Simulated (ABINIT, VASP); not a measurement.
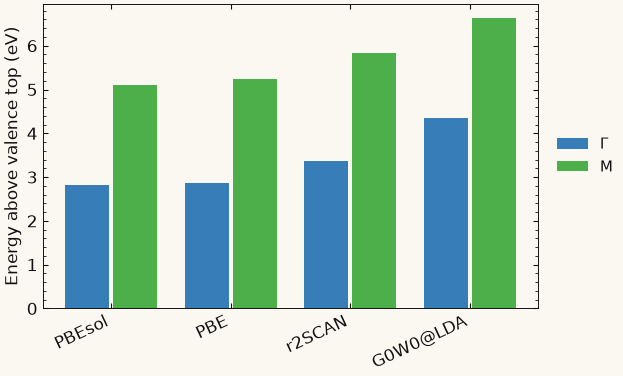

Lowest conduction level at each named k point, counted from the valence-band top at Γ, by several methods on one cell of AlGaN₂, space group P3m1 (No. 156), 4 atoms in the cell; a = 3.145 Å, c = 5.097 Å (hexagonal axes). All runs are without spin-orbit coupling and carry no moments. The cell is at 6 GPa in PBE.

**How do the methods rank at Γ?**

From low to high: PBEsol 2.81, PBE 2.87, r2SCAN 3.36, G0W0@LDA 4.35 eV.

**Do the methods agree on which of these conduction levels is lowest?**

Yes: all put it at Γ.

| method | program | Γ (eV) | M (eV) |
| --- | --- | --- | --- |
| PBEsol | ABINIT | 2.81 | 5.10 |
| PBE | ABINIT | 2.87 | 5.23 |
| r2SCAN | ABINIT | 3.36 | 5.83 |
| G0W0@LDA | VASP | 4.35 | 6.63 |

Settings. PBEsol: JTH PAW PBE v2.0, 10×10×5 k mesh, 707 eV cutoff, Fermi-Dirac smearing of 0.05 eV (ABINIT). PBE: JTH PAW PBE v2.0, 10×10×5 k mesh, 707 eV cutoff, Fermi-Dirac smearing of 0.05 eV (ABINIT). r2SCAN: JTH PAW PBE v2.0, 10×10×5 k mesh, 844 eV cutoff, Fermi-Dirac smearing of 0.05 eV (ABINIT). G0W0@LDA: LDA, VASP PAW LDA potentials, release 64 (Ga_d_GW, Al_GW, N_GW), 6×6×4 k mesh, 500 eV cutoff, Gaussian smearing of 0.01 eV (VASP 6.6.1), G0W0 with GW iterations 1, cutoff of the response function 200 eV, frequency points 50 and empty bands 280.

These are four of the 6 methods that were run on this cell. The runs come from different programs and meshes, which adds differences of its own. The cell comes from a database of computed structures, and whether it is the stable form of this composition wasn't checked. LDA, GGA and most meta-GGA functionals understate gaps. PBEsol and r2SCAN: the PAW data sets were made with another functional. G0W0@LDA: bands, screening cutoff and mesh are small and nothing is extrapolated, so the quasiparticle values aren't converged. The GW values are at finite bands, cutoffs and mesh, short of the basis limit.

Wall times: PBE single point in ABINIT, 72 s on one thread; PBEsol band structure in ABINIT, 1.8 min on one thread; r2SCAN band structure in ABINIT, 6.1 min on one thread. They ran on Arm Neoverse V2 or Intel Xeon Platinum 8488C (Sapphire Rapids). Each time covers all that its run computed. The hosts were shared with other jobs.
